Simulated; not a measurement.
System: BN, space group F-43m (No. 216).

Input file:
```
crystal:
  lattice:
    - [0.0, 1.7907454638, 1.7907454638]
    - [1.7907454638, 0.0, 1.7907454638]
    - [1.7907454638, 1.7907454638, 0.0]
  atoms:
    - { symbol: B, position: [0.0, 0.0, 0.0] }
    - { symbol: "N", position: [0.75, 0.75, 0.75] }
basis:
  ecutwfc: 420
kpoints:
  mp_grid: { grid: [12, 12, 12] }
hamiltonian:
  xc: pbesol
scf:
  occupations: { method: fixed }
output:
  eigenvalues: true
phonons:
  method: dfpt
  dielectric: true
  rigid_motions: translations
  eigenvectors: true
```

Launched with:
```bash
dft run input.yaml --threads 1 --pin off --max-ram 3072MiB --backend cpu --events-out ev --progress --plain --runs-dir out
```

How it was computed, with an electronic-structure code: optical phonons of an insulator on the approach to the zone centre along x, y and z with the field of polar modes, imaginary frequencies are negative; plane waves with PAW datasets. Level: PBEsol, no spin polarisation.

wave cutoff 420 eV; k mesh 12×12×12; occupations fixed; volume relative to the relaxed cell 0.98.

What does the calculation give for the polar optical modes, transverse and longitudinal, approaching the zone centre along x?

The transverse (TO, twofold) lines lie at 1072.9 and the longitudinal (LO) ones at 1302.5 cm⁻¹, the same along x, y and z by the cubic symmetry.

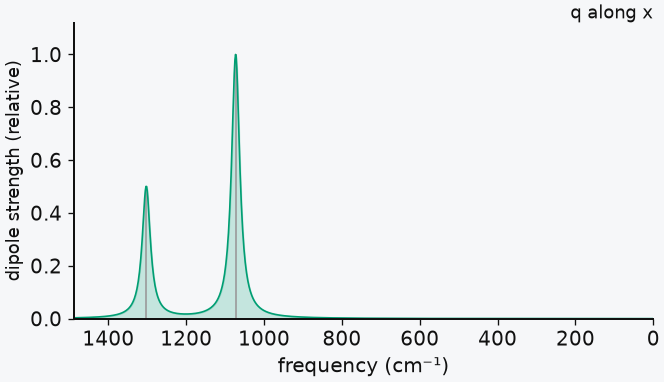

Lines are broadened by Lorentzians of 26 cm⁻¹ full width; the spectrum is scaled to its strongest line.

The PBEsol phonon run behind this took 7.7 s (wall time) on one thread of Intel Xeon 6975P-C (Granite Rapids), with a peak memory of 0.39 GiB. The host was shared, and the program was a development build.
